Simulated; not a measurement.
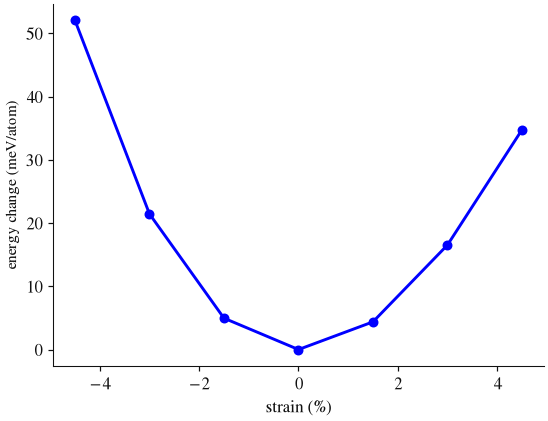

The plot gives the computed energy change against strain for SiNi₃, space group Pm-3m (No. 221).

Structure:
```yaml
crystal:
  lattice:
    - [3.50626, 0.00000, 0.00000]
    - [0.00000, 3.50626, 0.00000]
    - [0.00000, 0.00000, 3.50626]
  atoms:
    - { symbol: Si, position: [0.00000, 0.00000, 0.00000] }
    - { symbol: Ni, position: [0.00000, 0.50000, 0.50000] }
    - { symbol: Ni, position: [0.50000, 0.00000, 0.50000] }
    - { symbol: Ni, position: [0.50000, 0.50000, 0.00000] }
```

Calculation: energy, stress and cell of a relaxed crystal along a series of strains, atoms and what the cell freedom names relaxed within the symmetry; stress is positive in compression; plane waves with PAW datasets, Γ-centred k mesh; energies extrapolated to zero smearing. Level: PBE, no spin polarisation.

- wave cutoff: 420 eV
- k mesh: 14×14×14
- occupations: Gaussian
- smearing width: 0.1 eV
- strain kind: biaxial in the ab plane
- cell freedom: length and tilt of c free

From this curve and the settings, what does the calculation give for the volume change, c/a and stress xx at the same points?

The volume change rises from −4.82 % at strain −4.5 % to 3.88 % at 4.5 %. The c/a falls from 1.0928 at strain −4.5 % to 0.9103 at 4.5 %. The stress xx falls from 19.18 GPa at strain −4.5 % to −10.27 GPa at 4.5 %, and changes sign near 0.0 %.

```json
{"strain (%)": "-4.5", "volume change (%)": "-4.82", "c/a": "1.0928", "stress xx (GPa)": "19.18"}
{"strain (%)": "-3.0", "volume change (%)": "-3.13", "c/a": "1.0614", "stress xx (GPa)": "11.55"}
{"strain (%)": "-1.5", "volume change (%)": "-1.51", "c/a": "1.0306", "stress xx (GPa)": "5.20"}
{"strain (%)": "0.0", "volume change (%)": "0.00", "c/a": "1.0000", "stress xx (GPa)": "0.01"}
{"strain (%)": "1.5", "volume change (%)": "1.43", "c/a": "0.9700", "stress xx (GPa)": "-4.27"}
{"strain (%)": "3.0", "volume change (%)": "2.75", "c/a": "0.9403", "stress xx (GPa)": "-7.73"}
{"strain (%)": "4.5", "volume change (%)": "3.88", "c/a": "0.9103", "stress xx (GPa)": "-10.27"}
```

Note: no spin polarisation, a magnetic state may lie lower.

Wall-clock times with 4 atoms in the input: PBE single point, 7.1 s; PBE cell relaxation (6 runs), 90 s to 1.8 min each. They ran on one thread of Arm Neoverse V2. Launch command: `dft run input.yaml --threads 1 --pin off --max-ram 2560MiB --backend cpu --events-out ev --progress --plain --runs-dir out`. Each time covers all that its run computed. The hosts were shared, and the program was a development build.
